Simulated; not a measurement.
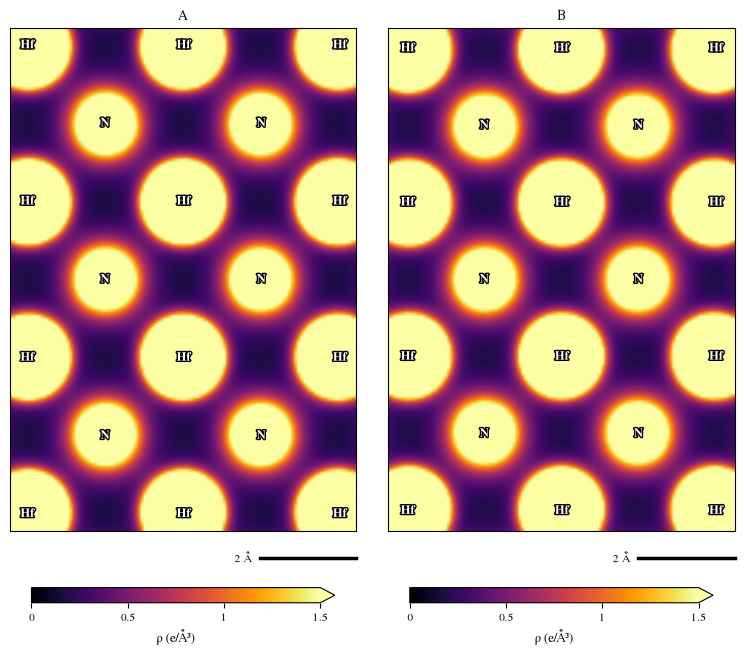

HfN. The valence electron density of two cells that differ in size, on the (101) plane of each (indices in the axes of the calculation cell), at one length scale and on one colour scale; one has 11.5 and the other 11.9 Å³ an atom.

The calculation used Kohn-Sham DFT of a periodic cell, PBE0, built-in PAW.

The density is the valence pseudo-density of a PAW calculation; it isn't the true density close to the nuclei.

The larger cell:

```
CELL_PARAMETERS angstrom
0.00000 2.28569 2.28569
2.28569 0.00000 2.28569
2.28569 2.28569 0.00000
ATOMIC_POSITIONS crystal
Hf 0.00000 0.00000 0.00000
N 0.50000 0.50000 0.50000
```

The smaller cell: a = 3.190 Å, b = 3.190 Å, c = 3.190 Å, α = 60.00°, β = 60.00°, γ = 60.00°.

Which is the denser cell? Describe the effect of the change.

Answer. Panel B is the smaller cell, by 4 % in volume. From the larger cell to the smaller, Hf–N goes from 2.29 to 2.26 Å, and the density at its midpoint from 0.48 to 0.51 e/Å³; the pressure goes from −9 to 1.6 GPa.

Timing: of two timed runs behind this (PBE0 single point; inputs of 2 atoms), the shorter took 16 s of wall time and the longer 20 s, on one NVIDIA H100 GPU, with 2 threads of AMD EPYC 7R13 (Zen 3). The hosts were shared, so the times are rough. The program was a development build.
